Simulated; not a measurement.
System: Ta₂N (space group P-3m1).

Method: plane-wave DFT, no spin polarisation; energies at scaled volumes of the given cell, shape and fractions fixed, counted from the fit's minimum, third-order Birch-Murnaghan fit. All runs: no spin polarisation.

```tsv
setting	value
k mesh	10×10×6
occupations	Fermi–Dirac
smearing width	0.05 eV
potentials	built-in PAW
```

Settings that differ: PBE: density cutoff 1680 eV, wave cutoff 420 eV; r2SCAN: density cutoff 2000 eV, wave cutoff 500 eV.

Describe the result: the pressure against volume, with one curve for each functional. The cases: PBE; r2SCAN.

The fitted equilibrium volumes, smallest first, are r2SCAN 13.375, PBE 13.560 Å³/atom. The fitted bulk moduli, smallest first, are PBE 281.3, r2SCAN 299.5 GPa. For PBE, the pressure falls from 18.26 GPa at volume 12.80 Å³/atom to −15.42 GPa at 14.44 Å³/atom, and changes sign near 13.56 Å³/atom. For r2SCAN, the pressure falls from 14.31 GPa at volume 12.80 Å³/atom to −19.46 GPa at 14.44 Å³/atom, and changes sign near 13.38 Å³/atom.

PBE:
```csv
volume (Å³/atom),pressure (GPa)
12.80,18.26
13.08,11.04
13.35,4.56
13.62,-1.27
13.89,-6.50
14.17,-11.20
14.44,-15.42
```

r2SCAN:
```csv
volume (Å³/atom),pressure (GPa)
12.80,14.31
13.08,7.07
13.35,0.56
13.62,-5.28
13.89,-10.53
14.17,-15.24
14.44,-19.46
```

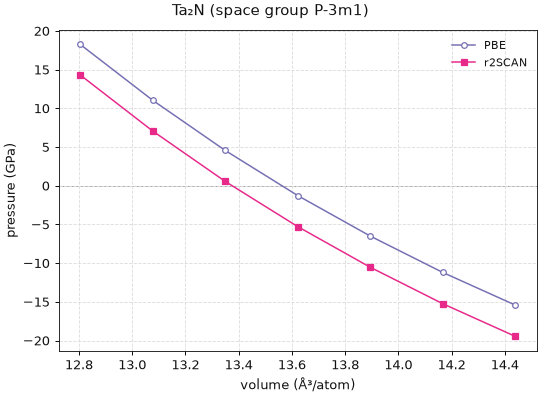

Keep in mind: the atomic fractions, and in a volume scan the shape, are frozen while scaling, which makes layered, chain and framework solids too stiff.

Wall time of the runs with 3 atoms in the input: PBE single point (7 runs), 1.1 to 2.1 s each; r2SCAN single point (7 runs), 3.9 to 4.5 s each; PBE equation of state, 11 s; r2SCAN equation of state, 30 s. They ran on 2 threads of AMD EPYC 7R13 (Zen 3). The times give a sense of scale, and aren't a controlled comparison. The hosts were shared, so the times are rough. The program was a development build.
